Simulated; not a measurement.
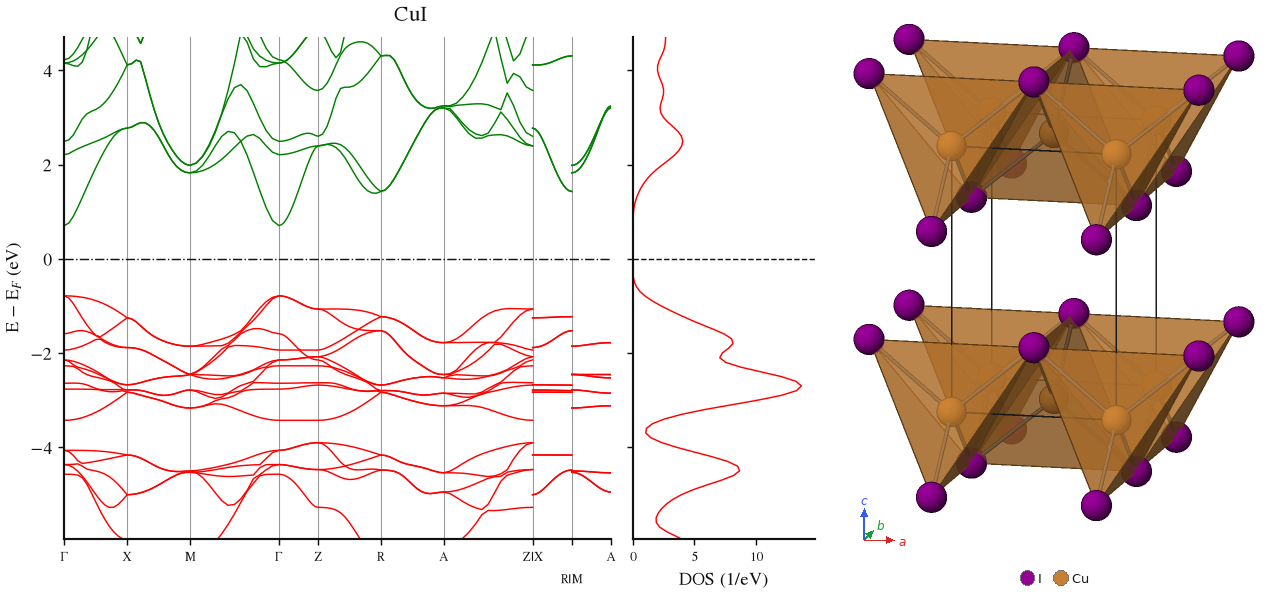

Band structure and density of states, beside the structure. Energies are counted from the Fermi level. The DOS curve is built from the levels of the k mesh with Gaussians 0.55 eV wide, which also blur the band edges; ripples of that width can come from the mesh.

The material is CuI, space group P4/nmm, 4 atoms in the cell; a = 4.090 Å, c = 6.551 Å (tetragonal axes).

Method: PBEsol, built-in PAW, no spin polarisation, no spin-orbit coupling, 7×7×4 k mesh, 420 eV cutoff.

Question: What does the band structure say about the gap?

Answer: The bands leave a gap. The gap along this path is 1.49 eV and direct: both edges lie at Γ.

Question: Where is the tallest peak of the filled states in the window?

Answer: Within the window shown, the tallest peak of the filled states lies 1.9 eV under the valence-band top, at about 14 states per eV and cell.

Question: What are the direct gaps at M, Γ and A?

Answer: The direct gaps are 3.68 eV at M, 1.49 eV at Γ and 4.98 eV at A.

Question: How many bands meet at the valence-band top?

Answer: Two bands meet at the valence-band top at Γ: it is doubly degenerate (spin aside).

Spin-orbit coupling is left out, which matters for I. The PAW data sets were made with another functional. LDA, GGA and most meta-GGA functionals understate gaps. The usual form of CuI is zincblende.

The PBEsol band structure behind this (4 atoms in its input) took 17 s (wall time) on 2 threads of Intel Xeon at 2.7 GHz. Launch command: `dft run input.yaml --threads 2 --pin off --max-ram 5632MiB --backend cpu --events-out ev --progress --plain --runs-dir out`. The host was shared with other jobs. The program was a development build.
